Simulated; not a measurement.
**Ta₅As₄: single-point calculation**

Ta₅As₄ (I4/m, 9 atoms in the cell), computed with DFT, PBEsol, plane waves, PAW, no spin polarisation.

The structure derives from an entry of the Crystallography Open Database. Figures and captions count atoms from 1; the log counts them from 0 in places.

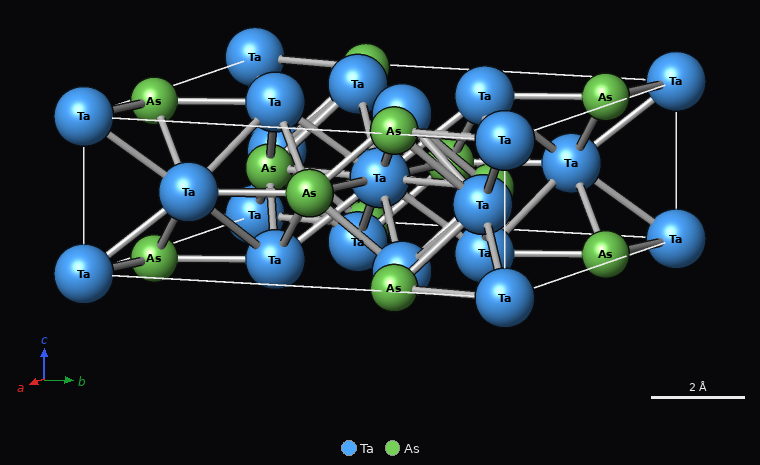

*The structure as given in the input (ball-and-stick view of the cell 2 times as large as that of the calculation, set on its symmetry axes, seen slightly off an axis).*

## Key numbers

```csv
quantity,value
outcome,converged
space group (tolerance 0.01 Å),I4/m (87)
electrons treated,125
free energy,−68289.6453 eV
Fermi energy,15.700 eV
pressure,−2.90 GPa
largest force (length of the vector),0.142 eV/Å
hardware,"1 thread of an x86-64 CPU, shared host"
wall time,21 s
peak memory,0.65 GiB
```

Settings noted for this run: scf.convergence.dr2_threshold set to 1e-09. The program warns: the SCF threshold is looser than advised for the printed stress. Spin–orbit coupling is left out, which matters for Ta.

## Input file
```yaml
crystal:
  lattice:
    - [0.0, 0.0, 3.439185]
    - [4.912441, -4.912441, 1.719593]
    - [4.912441, 4.912441, -1.719593]
  atoms:
    - { symbol: Ta, position: [0.0, 0.0, 0.0] }
    - { symbol: As, position: [0.284, 0.7678, 0.3358] }
    - { symbol: As, position: [0.0518, 0.6642, 0.7678] }
    - { symbol: As, position: [0.716, 0.2322, 0.6642] }
    - { symbol: As, position: [0.9482, 0.3358, 0.2322] }
    - { symbol: Ta, position: [0.3682, 0.9368, 0.6732] }
    - { symbol: Ta, position: [0.305, 0.3268, 0.9368] }
    - { symbol: Ta, position: [0.6318, 0.0632, 0.3268] }
    - { symbol: Ta, position: [0.695, 0.6732, 0.0632] }
  symmetry: { tolerance: 0.0003 }
kpoints:
  mp_grid: { grid: [6, 6, 6], shift: [0, 0, 0] }
magnetization:
  spin_polarized: false
scf:
  occupations: { method: fermi_dirac }
  convergence: { dr2_threshold: 1.0e-09 }
hamiltonian:
  pseudopotentials: { kind: paw }
  xc: pbesol
basis:
  ecutwfc: 420
output:
  forces: true
  stress: true
  eigenvalues: true
```

Run as:
```bash
dft run input.yaml --threads 1 --pin off --max-ram 2560MiB --backend cpu --events-out ev --progress --plain --runs-dir out
```

## Log
```
Warning: output.stress: scf.convergence.dr2_threshold = 1e-9 eV is looser than the 9e-10 eV advised for a printed stress (1e-10 eV for each atom of the cell: 9). What an SCF threshold leaves in a stress goes as its square root, and in the free energy as the threshold itself, and one threshold admits the most on a small cell: of the crystals measured, under no hybrid functional and no lock of the moments, on runs that ended without the residual-converged pass, on stresses that held no estimate of that error, the worst erred by over 100 MPa in a component at 1e-7 eV an atom and by under 5 at 1e-10. Set scf.convergence.dr2_threshold to 9e-10 eV or tighter. The threshold is an SCF's pass mark: one that does not reach it within its budget of iterations ends unconverged, or closes short of it on a stop that the run arms, and scf.convergence.dr2_threshold's page says what that costs each kind of run
Engine: dft, x86_64-unknown-linux-gnu
Pseudopotentials: kind: paw
Pseudopotential: Ta, paw, valence charge 13, recommended cutoff 420 eV (normal), Ta.paw
Pseudopotential: As, paw, valence charge 15, recommended cutoff 420 eV (normal), As.paw
Functional definition: PBEsol
  exchange = pbesol_x
  correlation = pbesol_c
Crystal: 9 atoms, lattice volume = 165.989 Å³
Basis set: ecut = 420 eV, 3265 PW (Γ), exchange–correlation on 48×96×96 points (8 copies of the dense FFT grid, shifted against one another)
Bands: 75, of which v1, the nominal top of the filled ones, is band 63 counted from 1 (62 counted from 0)
Symmetry: 8 space group operations
Space group: I4/m (ITA 87), of the structure as read, at distance tolerance 1.6e-3 Å
k-points: 36 of 216
Non-local potential: Ta, projectors of the file, l = 0: 3, l = 1: 2, l = 2: 2, l = 3: 1
Non-local potential: As, projectors of the file, l = 0: 2, l = 1: 2, l = 2: 3, l = 3: 1
PAW form: soft (Blöchl's): semilocal exchange-correlation on the pseudo side does not see the compensation charge
PAW frozen core: Ta, regenerated for the run's functional, and the local potential with it (the file was generated under x = pbe(κ = 0.804, μ = 0.2195149727645171), c = pbe(β = 0.06672455060314922))
PAW frozen core: As, regenerated for the run's functional, and the local potential with it (the file was generated under x = pbe(κ = 0.804, μ = 0.2195149727645171), c = pbe(β = 0.06672455060314922))
PAW one-centre angular grid: Ta, 590 points (default); XC on 64 Gauss nodes
PAW one-centre angular grid: As, 590 points (default); XC on 64 Gauss nodes
Initial density: superposition of atomic densities (neutral atoms: chi_scale 0, normalization atom), corrected by the library's trained network
Initial wavefunctions: pseudopotential atomic-orbital guess
Functional: x = pbesol(κ = 0.804, μ = 0.12345679012345678), c = pbesol(β = 0.046)
SCF iter   1: F=—  HF=-68289.646895 eV  |F-HF|=—  |Δ(HF+E_count)|=         —  Δρ=3.05e-3  dr2=1.21e-2  ethr=1.77e-3  ⟨swp⟩=5.8  Hψ=9903  notcnv=0
preconditioner: auto → LDOS  [metal: Δε(μ)=0.025 eV  Ē_g=6.856 eV  σ=0.100 eV  W_gap=0.06  n_scr=48 (ndim 8)  ℏωp=19.3 eV  f_vac=0.027  D(μ)=3.63/eV (n_scr^D=20)  β→1.0]
SCF iter   2: F=—  HF=-68289.647215 eV  |F-HF|=—  |Δ(HF+E_count)|=   3.20e-4  Δρ=1.02e-3  dr2=4.14e-3  ethr=9.71e-6  ⟨swp⟩=2.0  Hψ=5318  notcnv=0
SCF iter   3: F=—  HF=-68289.645385 eV  |F-HF|=—  |Δ(HF+E_count)|=   1.83e-3  Δρ=3.42e-4  dr2=3.69e-4  ethr=3.31e-6  ⟨swp⟩=2.0  Hψ=4747  notcnv=0
SCF iter   4: F=—  HF=-68289.645273 eV  |F-HF|=—  |Δ(HF+E_count)|=   1.12e-4  Δρ=6.68e-5  dr2=9.53e-6  ethr=2.95e-7  ⟨swp⟩=2.0  Hψ=4746  notcnv=0
SCF iter   5: F=—  HF=-68289.645316 eV  |F-HF|=—  |Δ(HF+E_count)|=   4.34e-5  Δρ=1.33e-5  dr2=6.60e-7  ethr=7.62e-9  ⟨swp⟩=2.0  Hψ=4759  notcnv=0
SCF iter   6: F=—  HF=-68289.645316 eV  |F-HF|=—  |Δ(HF+E_count)|=   4.25e-8  Δρ=3.67e-6  dr2=1.99e-8  ethr=5.28e-10  ⟨swp⟩=2.0  Hψ=3386  notcnv=0
SCF iter   7: F=-68289.645316 eV  HF=-68289.645316 eV  |F-HF|=5.82e-11  |Δ(HF+E_count)|=   2.33e-9  Δρ=9.27e-7  dr2=8.86e-10  ethr=1.00e-12  ⟨swp⟩=7.0  Hψ=12467  notcnv=0
SCF 1 converged in 7 iterations: F = -68289.645316 eV  dr2 = 8.86e-10
  greatest PAW one-centre occupation: 1.000 electrons in one spin orbital (limit 2), on the Ta atom at site 0 (counted from 0), in its partial waves of l = 0
SCF converged after 7 iterations
Free energy (F): -68289.645316 eV
Harris-Foulkes:  -68289.645316 eV  (|F-HF|=5.82e-11)
Internal energy: -68289.526877 eV  (E = F + TS)
E sigma→0 (E₀):  -68289.586097 eV
Entropy (-TS):   -0.118439 eV (-13.160 meV/atom)
Fermi energy:    15.700482 eV
--- Per-component energies (eV) ---
  E_band       = -1356.633259
  E_kinetic    = 2252.321628
  E_local      = -9698.601539  (includes V_loc(G=0)·N_el)
  E_nonlocal   = -2584.506280
  E_hartree    = 4837.444669
  E_xc         = -1404.496281
  E_vxc        = -1342.543034  (∫ρ·V_xc dr)
  E_paw        = -48538.568392  (= ΣΔE_a)
  E_vpaw       = 341.805752  (= ΣTr[D̂ρ^β])
  E_aug_tail   = 0.000752  (compensation charges beyond the density's cutoff)
  E_ewald      = -13158.055381
  E_core_change = 4.933947  (= ΣΔE_core)
  E_smearing   = -0.118439  (= −TS)
  E_closure    = -0.000000  (closes the sum)
  Σ components = -68289.645316   (vs F -68289.645316, Δ=0.00e0)
--- Forces (eV/Å), atoms counted from 1 ---
  atom   1  Ta     0.00000000     0.00000000     0.00000000
  atom   2  As     0.04221400    -0.02757391     0.00000000
  atom   3  As     0.02757391     0.04221400    -0.00000000
  atom   4  As    -0.04221400     0.02757391    -0.00000000
  atom   5  As    -0.02757391    -0.04221400     0.00000000
  atom   6  Ta     0.14160739     0.01559674    -0.00000000
  atom   7  Ta    -0.01559674     0.14160739    -0.00000001
  atom   8  Ta    -0.14160739    -0.01559674     0.00000000
  atom   9  Ta     0.01559674    -0.14160739     0.00000001
  max |Σ_I F_I| component: 3.12e-17 eV/Å
--- Stress (GPa, compression-positive) ---
       -2.408474       0.000000      -0.000000
       -0.000000      -2.408474      -0.000000
        0.000000      -0.000000      -3.894239
  P = ⅓ Tr σ = -2.9037 GPa (-29.037 kbar)
--- Band table (eV; the first three rows and the last of 36) ---
  k-point 0: bands = ["-52.0706", "-52.0566", "-52.0419", "-52.0419", "-51.6379", "-19.7437", "-19.7396", "-19.7393", "-19.7393", "-19.7388", "-19.7382", "-19.7382", "-19.7355", "-19.7210", "-19.7162", "-19.7121", "-19.7121", "-19.7092", "-19.7092", "-19.7074", "-19.7048", "-19.7047", "-19.6958", "-19.6927", "-19.6927", "-18.7951", "-18.7882", "-18.7882", "-18.7075", "-18.5831", "-18.5823", "-18.5823", "-18.5737", "-18.5737", "-18.5657", "-18.5100", "-18.4768", "-18.0154", "-18.0154", "-17.9526", "2.6301", "4.2273", "4.2273", "4.8834", "8.8661", "9.6569", "10.3386", "10.3386", "11.9375", "12.9302", "12.9617", "13.1133", "13.1133", "13.5139", "13.5397", "13.5397", "14.5413", "14.5413", "14.5797", "14.9959", "15.2208", "15.2208", "15.2777", "16.2709", "16.9943", "17.0733", "17.8311", "18.5304", "18.5304", "18.7794", "18.7798", "18.7798", "18.8568", "19.0998", "19.3351"]
  k-point 1: bands = ["-52.0698", "-52.0574", "-52.0419", "-52.0419", "-51.6378", "-19.7442", "-19.7400", "-19.7396", "-19.7394", "-19.7393", "-19.7387", "-19.7374", "-19.7353", "-19.7205", "-19.7165", "-19.7118", "-19.7118", "-19.7111", "-19.7101", "-19.7052", "-19.7045", "-19.7036", "-19.6965", "-19.6927", "-19.6924", "-18.8253", "-18.7891", "-18.7690", "-18.6979", "-18.6130", "-18.6027", "-18.5824", "-18.5743", "-18.5592", "-18.5494", "-18.4784", "-18.4699", "-18.0301", "-18.0153", "-17.9541", "2.7094", "4.0701", "4.2707", "4.8525", "8.9778", "9.6590", "10.2248", "10.5839", "11.8969", "12.6804", "12.9416", "13.0589", "13.3427", "13.4803", "13.5488", "13.6143", "14.1485", "14.4244", "14.7931", "15.0130", "15.2818", "15.2977", "15.5118", "16.3572", "16.9836", "16.9867", "17.5270", "17.8932", "18.3185", "18.4622", "18.6462", "18.8019", "19.0751", "19.1205", "19.4392"]
  k-point 2: bands = ["-52.0676", "-52.0595", "-52.0421", "-52.0419", "-51.6378", "-19.7453", "-19.7405", "-19.7404", "-19.7395", "-19.7395", "-19.7394", "-19.7368", "-19.7352", "-19.7194", "-19.7173", "-19.7127", "-19.7113", "-19.7112", "-19.7112", "-19.7037", "-19.7030", "-19.7019", "-19.6978", "-19.6926", "-19.6921", "-18.8559", "-18.7903", "-18.7522", "-18.6848", "-18.6341", "-18.6339", "-18.5825", "-18.5752", "-18.5546", "-18.5200", "-18.4838", "-18.4055", "-18.0647", "-18.0153", "-17.9572", "2.9353", "3.7113", "4.3921", "4.7386", "9.2226", "9.7440", "9.9785", "11.0988", "11.8969", "12.3120", "12.7982", "13.0023", "13.3236", "13.3279", "13.5434", "13.7621", "14.1180", "14.3216", "14.8805", "14.9225", "15.5244", "15.5592", "15.6867", "16.6368", "16.7662", "16.9498", "17.0417", "17.1331", "17.9895", "18.3531", "18.6682", "18.8836", "18.8933", "19.2067", "19.4104"]
  k-point 35: bands = ["-52.0515", "-52.0471", "-52.0471", "-52.0426", "-51.6387", "-19.7553", "-19.7552", "-19.7535", "-19.7513", "-19.7413", "-19.7365", "-19.7362", "-19.7303", "-19.7247", "-19.7176", "-19.7175", "-19.7151", "-19.7108", "-19.7103", "-19.7060", "-19.7038", "-19.6938", "-19.6923", "-19.6922", "-19.6910", "-18.8741", "-18.8639", "-18.8181", "-18.7519", "-18.7025", "-18.6804", "-18.6476", "-18.6445", "-18.5542", "-18.4584", "-18.4575", "-18.3947", "-18.1227", "-18.1210", "-17.9164", "4.5364", "4.8861", "4.9360", "4.9384", "9.3620", "10.0202", "10.0530", "11.2703", "11.3587", "11.8241", "12.0251", "12.3116", "12.3424", "12.7898", "13.0413", "13.1433", "13.5884", "13.6537", "13.7600", "14.5268", "14.8366", "15.0828", "15.2290", "16.3502", "16.7789", "18.2882", "18.4739", "18.6207", "18.8468", "19.0523", "19.1750", "19.2137", "19.3053", "19.3912", "19.7294"]
```

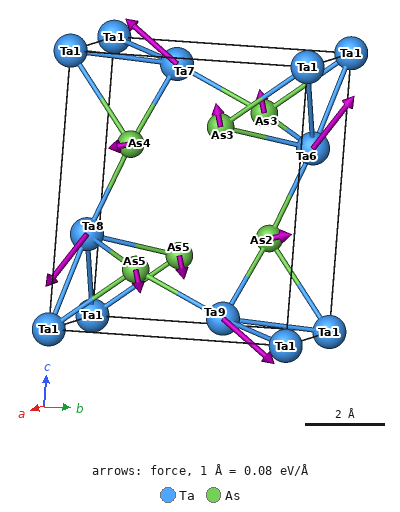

*Forces on the atoms as pink arrows (ball-and-stick view of the cell of the calculation, seen slightly off an axis; atoms are numbered from 1 in the order of the input).*

The largest act on Ta6, Ta7, Ta8, Ta9 (0.14 eV/Å); all 4 As atoms (0.05 eV/Å). The geometry is not a stationary point of this energy.
